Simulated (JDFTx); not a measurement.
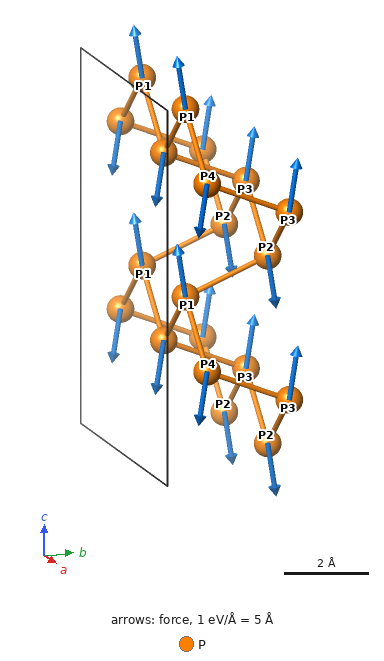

Starting geometry of a crystal of P (set up in Pmna) with the computed forces as blue arrows. Style: ball-and-stick. Shown: the 2 × 2 repeat of the cell, outlined in the plane, without the vacuum, slightly off an axis.

The run lets cell and atoms move.

Method: Kohn-Sham DFT of a periodic cell, PBEsol, PseudoDojo-SR-PBEsol-0.4.1-standard in JDFTx 1.7.0 (patched build).

Input file:
```
lattice \
    6.2053460586     0.0000000000     0.0000000000 \
    0.0000000000    65.8702420887     0.0000000000 \
    0.0000000000     0.0000000000     8.7533714880
coords-type Cartesian
ion P      3.1026730293    63.9113552834     7.9467420029 1
ion P      3.1026730293     1.9588868053     0.8066294850 1
ion P      0.0000000000     1.9588868053     3.5700562589 1
ion P      0.0000000000    63.9113552834     5.1833152290 1

ion-species pseudo/P.upf
elec-cutoff 22 176
elec-ex-corr gga-PBEsol
kpoint-folding 6 1 5
elec-smearing Fermi 0.0018374661
elec-n-bands 16
electronic-SCF nIterations 100 energyDiffThreshold 1e-09
electronic-minimize nIterations 30 energyDiffThreshold 1e-7
forces-output-coords Cartesian
lattice-minimize nIterations 40 energyDiffThreshold 1e-6

dump-name run.$VAR
dump End Ecomponents EigStats BandEigs Kpoints Forces Stress
```

Launched with:
```bash
jdftx -c 2 -i P.in -o P.out
```

### What follows when this structure is relaxed?

It isn't relaxed: the largest force vector, on P atoms, is 0.27 eV/Å. The atoms end up moving mostly along the starting forces (cosine between the two patterns 0.97). After 24 geometry steps the energy has fallen by 29.9 meV per cell of the calculation. Largest force component: 0.27 eV/Å at the start, 0.0026 eV/Å at the end. The largest moves relative to the cell and the layer's centre, 0.051 Å, are those of P1, P2, P3 and P4. P3 goes at 66° to the normal (+b side). In the plane the drawn cell goes a 6.567 → 6.586 Å (+0.3 %), c 9.264 → 8.805 Å (−5.0 %). Near-neighbour distances that change, for instance: P1–P4 2.199 → 2.217 Å, P1–P2 2.242 → 2.233 Å. Among the angles between lasting bonds that change: P2–P1–P4 104.7° → 102.4°. The space group stays Pmna (No. 53).

Limits of the set-up: without a dispersion correction the spacing of layers or molecules that only dispersion holds together is unreliable.

The PBEsol cell relaxation behind this (4 atoms in its input) took 23 min (wall time) on 2 threads of Arm Neoverse V2. The host was shared, so the time is rough.
